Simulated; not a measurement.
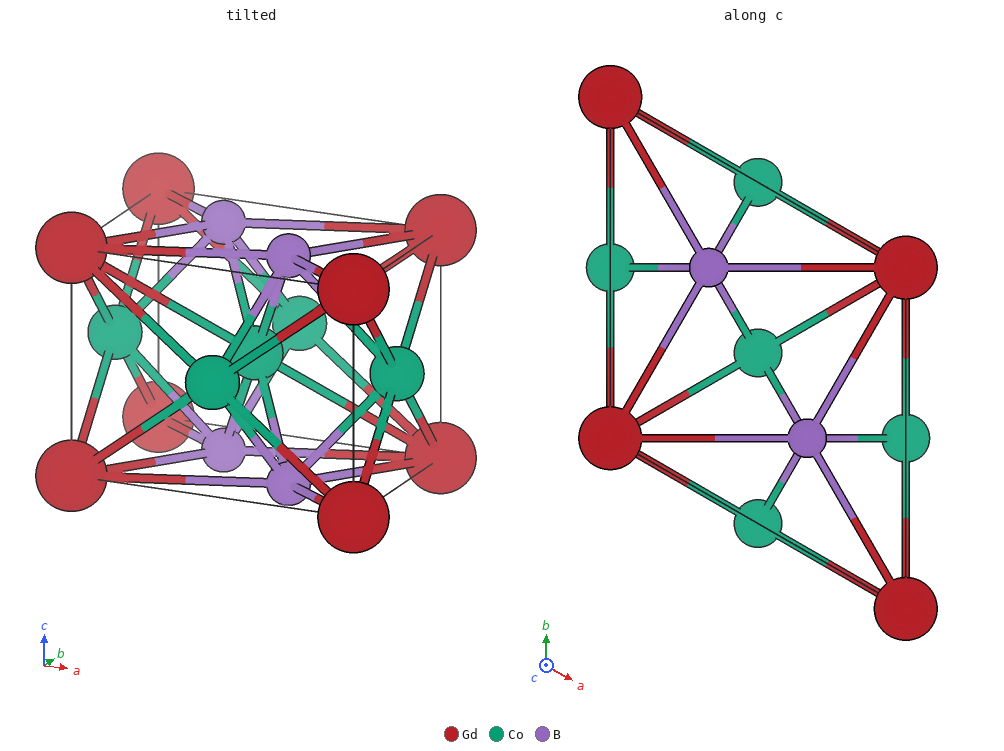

The image is a ball-and-stick drawing of a crystal, viewed slightly off an axis and along the c axis. One conventional unit cell is framed, with atoms on its boundary repeated.

GdCo3B2, CeCo₃B₂ type, space group P6/mmm (No. 191), a = 5.029 Å, b = 5.029 Å, c = 3.008 Å, α = 90.00°, β = 90.00°, γ = 120.00°. The initial geometry was a structure as deposited in the Crystallography Open Database. Earlier steps of the study may have refined or changed the cell and positions. It was run through an electronic-structure code as a DFT input.

This one geometry was computed with an electronic-structure code (DFT, plane waves, PAW) at three levels of theory: PBE with spin-orbit coupling, PBEsol and LDA.

**Which level gives the highest pressure at this volume, and what does that say about its equilibrium volume?**

Highest: PBE with spin-orbit coupling (-0.1 GPa), which points to the largest equilibrium volume. Lowest, with the smallest volume: LDA (-13.4 GPa). Levels within 0.5 GPa of each other can't be told apart.

**How does the band gap change with the level of theory?**

All levels give a metal.

**Collect the results in a table.**

| level | cutoff (eV) | k-mesh of the run's cell | gap (eV) | pressure (GPa) | absolute moment (μB/atom) |
| --- | --- | --- | --- | --- | --- |
| PBE with spin-orbit coupling | 420 | 6×6×10 | metal | -0.1 | 1.19 |
| PBEsol | 420 | 6×6×10 | metal | -7.5 | 1.20 |
| LDA | 420 | 6×6×10 | metal | -13.4 | 1.19 |

Gaps are taken on the k-mesh, the band path or extra points of each run.

Wall-clock times with 6 atoms in the input: PBEsol single point, 4.4 s; LDA single point, 5 s; PBE single point with spin-orbit coupling, 43 s. They ran on 4 threads of Intel Xeon Gold 6455B (Sapphire Rapids). Launch command: `dft run input.yaml --threads 4 --pin off --max-ram 8192MiB --backend cpu --events-out ev --progress --plain --runs-dir out`. Each time covers all that its run computed. The hosts were shared with other jobs. The program was a development build.
